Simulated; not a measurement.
A series of calculations on CsAu

**1. Relaxation**

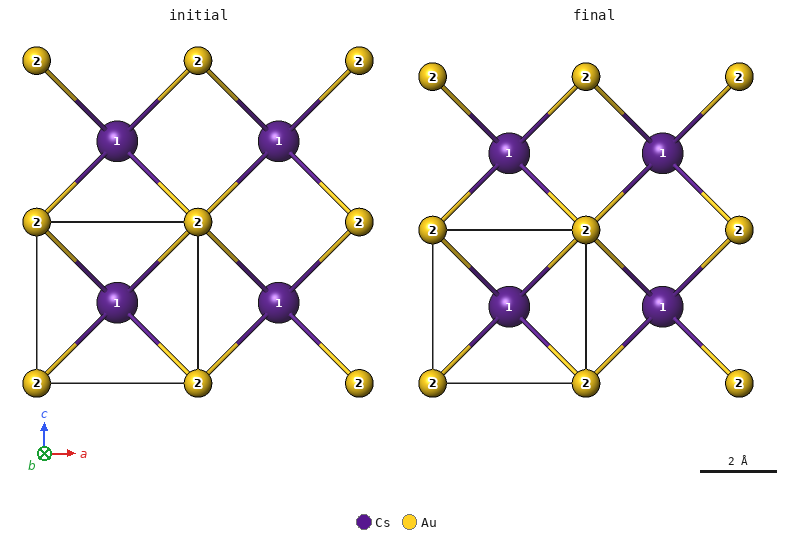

The structure of a crystal of CsAu (set up in Pm-3m) before (left) and after (right) a relaxation, at one scale.

A ball-and-stick model of the cell of the calculation, repeated 2 × 1 × 2 with one cell outlined, seen along the b axis.

All numbers below come from an electronic-structure code, DFT LDA, scalar-relativistic, plane waves, PAW.

Input
```yaml
crystal:
  lattice:
    - [4.258, 0.0, 0.0]
    - [0.0, 4.258, 0.0]
    - [0.0, 0.0, 4.258]
  atoms:
    - { symbol: Cs, position: [0.5, 0.5, 0.5] }
    - { symbol: Au, position: [0.0, 0.0, 0.0] }
basis:
  ecutwfc: 420
kpoints:
  mp_grid: { grid: [6, 6, 6] }
hamiltonian:
  xc: lda
scf:
  occupations: { method: gaussian, width: 0.02 }
output:
  forces: true
  stress: true
  eigenvalues: true
  write_density: true
  write_potential: true
  elf: true
  volumetric_format: npy
relax:
  adjacent_minimum: "off"
  f_tol: 0.005
  max_steps: 80
  cell: { stress_tol: 0.05 }
```

Command:
```bash
dft run input.yaml --threads 1 --pin off --max-ram 2560MiB --backend cpu --events-out ev --progress --plain --runs-dir out
```

Summarise the run.

No atom moves by more than 0.005 Å relative to the cell. The volume changes by −14.1 %, with a = b = c 4.258 → 4.047 Å (−5.0 %). Near-neighbour distances that change, for instance: Cs1–Au2 3.688 → 3.505 Å. The space group stays Pm-3m (No. 221). The energy falls by 43.1 meV per atom in 4 accepted moves (5 points after the start). All forces vanish by symmetry, so only the cell relaxes. Pressure: −2.15 GPa at the start and −0.01 GPa at the end. The SCF was repeated once at an unchanged geometry on a basis and grid sized afresh for the cell, which shifted the energy by 0.3 meV per atom at most. Cost: 5.9 s on 1 thread of Intel(R) Xeon(R) 6975P-C (Granite Rapids), on a shared host, peak memory 0.37 GiB.

**2. Relaxation**

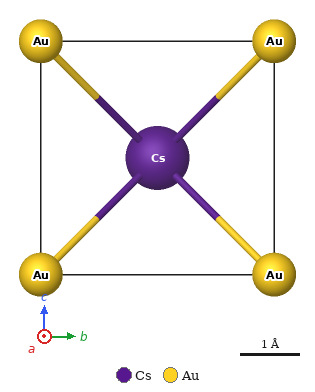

Solid CsAu (set up in P4/mmm), before the relaxation. A ball-and-stick model of the cell of the calculation, seen along the a axis.

Case: uniaxial strain along a of +3.0 %; b, c and atoms relaxed.

The calculation used DFT LDA, scalar-relativistic, plane waves, PAW.

Input file:
```yaml
crystal:
  lattice:
    - [4.1685895367, 0.0, 0.0]
    - [0.0, 4.0168205002, 0.0]
    - [0.0, 0.0, 4.0168205002]
  atoms:
    - { symbol: Cs, position: [0.5, 0.5, 0.5] }
    - { symbol: Au, position: [0.0, 0.0, 0.0] }
basis:
  ecutwfc: 420
kpoints:
  mp_grid: { grid: [8, 8, 8] }
hamiltonian:
  xc: lda
scf:
  occupations: { method: gaussian, width: 0.02 }
output:
  forces: true
  stress: true
  eigenvalues: true
relax:
  adjacent_minimum: "off"
  f_tol: 0.008
  max_steps: 40
  cell: { stress_tol: 0.015, fix: [a, angles] }
```

Launched with:
```bash
dft run input.yaml --threads 1 --pin off --max-ram 2560MiB --backend cpu --events-out ev --progress --plain --runs-dir out
```

> Where does the relaxation end?

No atom moves by more than 0.005 Å relative to the cell. The drawn cell changes as follows: a unchanged at 4.169 Å, b = c 4.017 → 3.995 Å (−0.5 %); the volume changes by −1.1 %. Some distances before and after: Cs1–Cs1 4.017 → 3.995 Å, Cs1–Au2 3.523 → 3.511 Å. After 2 accepted moves (3 points after the start) the energy has fallen by 0.5 meV per cell of the calculation. All forces vanish by symmetry, so only the cell relaxes. The pressure goes from −0.34 to −0.13 GPa. The SCF was repeated once at an unchanged geometry on a basis and grid sized afresh for the cell, which shifted the energy by less than 0.05 meV per cell of the calculation at most.

Step by step:

| step | E − E(0), meV/atom | pressure, GPa | volume, Å³/atom | note |
| --- | --- | --- | --- | --- |
| 0 | 0.00 | -0.34 | 33.630 |  |
| 1 | -0.16 | -0.26 | 33.487 |  |
| 2 | -0.26 | -0.13 | 33.269 |  |
| 3 | -0.25 | -0.13 | 33.269 | same geometry, new basis |

**3. A change**

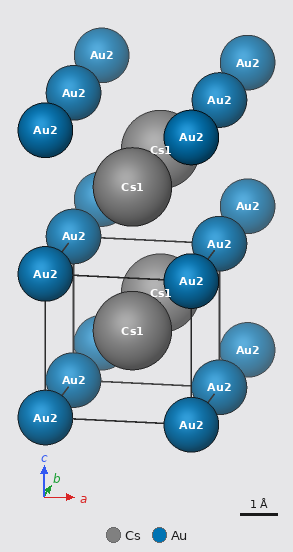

The starting point is crystalline CsAu (set up in Pm-3m). A spheres-only model of the cell of the calculation, repeated 1 × 2 × 2 with one cell outlined, seen slightly off an axis.

These are results of an electronic-structure code, DFT LDA, scalar-relativistic, plane waves, PAW, not measurements. Set-up: plane-wave cutoff 420 eV; k-point mesh 8 × 8 × 8; occupations gaussian; smearing width 0.02 eV; no spin polarisation.

Now this is done to it. Uniaxial strain along a, −2.0 %, is applied. The b and c axes and the atoms are relaxed.

What does the calculation give for the changed structure?

The drawn cell changes as follows: a 4.047 → 3.966 Å (−2.0 %), b = c 4.047 → 4.077 Å (+0.7 %); the volume changes by −0.6 %. The atoms keep their places relative to the cell (all moves are under 0.005 Å). Near-neighbour distances before and after: Cs–Cs 4.047 → 3.966 to 4.077 Å, Au–Cs 3.505 → 3.499 Å. The space group (tolerance 0.01 Å) goes from Pm-3m (No. 221) to P4/mmm (No. 123). The energy changes by less than 1 meV per atom.

The changed structure in the same view:

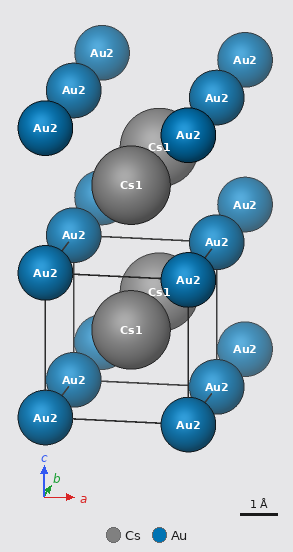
